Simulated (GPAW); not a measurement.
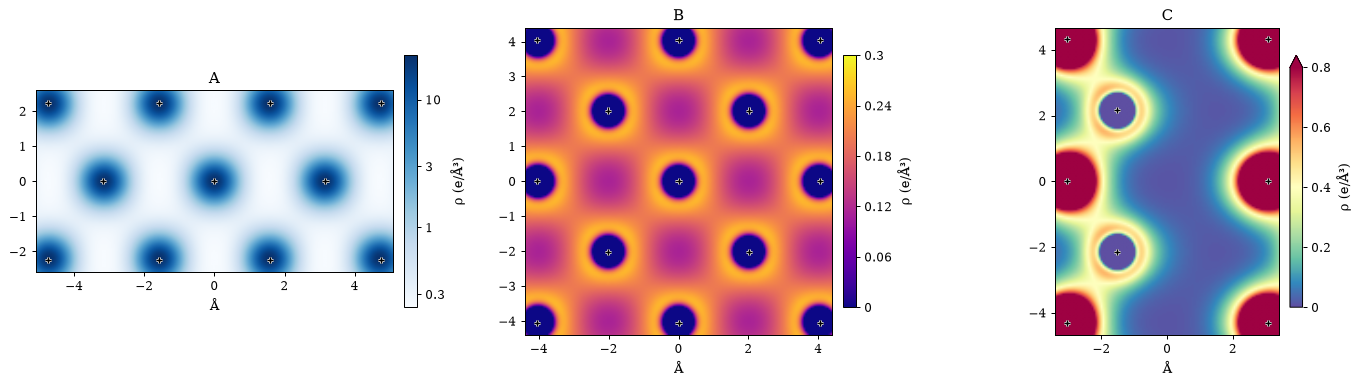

The valence charge density (pseudo) of 3 systems, each on a plane through atoms (crosses mark nuclei in the plane).

These are results of GPAW 26.7.0, Kohn-Sham DFT of a periodic cell, PBE, GPAW PAW data sets (gpaw-data 1.2.1), not measurements.

System 1: GaSb, the (110) plane of the conventional cell. Space group F-43m; computed pressure about 2 GPa in this cell.

```
CELL_PARAMETERS angstrom
6.11800 0.00000 0.00000
0.00000 0.00000 -6.11800
0.00000 6.11800 0.00000
ATOMIC_POSITIONS crystal
Sb 0.75000 0.75000 0.25000
Sb 0.25000 0.75000 0.75000
Sb 0.25000 0.25000 0.25000
Sb 0.75000 0.25000 0.75000
Ga 0.50000 0.50000 0.00000
Ga 0.00000 0.50000 0.50000
Ga 0.00000 0.00000 0.00000
Ga 0.50000 0.00000 0.50000
```

System 2: Mo, the (11̄0) plane of the conventional cell. Space group Im-3m; a cell that goes back to a database of computed crystals (as listed there, or changed since), not necessarily the ambient phase; computed pressure about −2 GPa in this cell.

```
CELL_PARAMETERS angstrom
3.16762 0.00000 0.00000
0.00000 3.16762 0.00000
0.00000 0.00000 3.16762
ATOMIC_POSITIONS crystal
Mo 0.00000 0.00000 0.00000
Mo 0.50000 0.50000 0.50000
```

System 3: Al, the (010) plane of the conventional cell. Space group Fm-3m.

```cif
data_structure
_symmetry_space_group_name_H-M 'P 1'
_symmetry_Int_Tables_number 1
_cell_length_a 4.0496
_cell_length_b 4.0496
_cell_length_c 4.0496
_cell_angle_alpha 90.000
_cell_angle_beta 90.000
_cell_angle_gamma 90.000
_cell_volume 66.41
loop_
_atom_site_label
_atom_site_type_symbol
_atom_site_fract_x
_atom_site_fract_y
_atom_site_fract_z
_atom_site_occupancy
Al1 Al 0.00000 0.00000 0.00000 1
Al2 Al 0.50000 0.50000 0.00000 1
Al3 Al 0.50000 0.00000 0.50000 1
Al4 Al 0.00000 0.50000 0.50000 1
```

Question: Match each panel to its system.

Answer: Panel A is system 2, Mo: the plane holds Mo. Mo–Mo (2.74 Å): ρ at the midpoint is about 0.37 e/Å³. Panel B is system 3, Al: the plane holds Al. Al–Al (2.86 Å): the density is about 0.2 e/Å³ at the midpoint. Panel C is system 1, GaSb: the plane holds Sb and Ga. Ga–Sb (2.65 Å): the density is about 0.42 e/Å³ at the midpoint.

Run times: 3 timed runs behind this (PBE single point) needed 6.6 to 16 s of wall time each, on one thread of Arm Neoverse V1 or Intel Xeon Platinum 8488C (Sapphire Rapids). The hosts were shared with other jobs, which can slow a run.
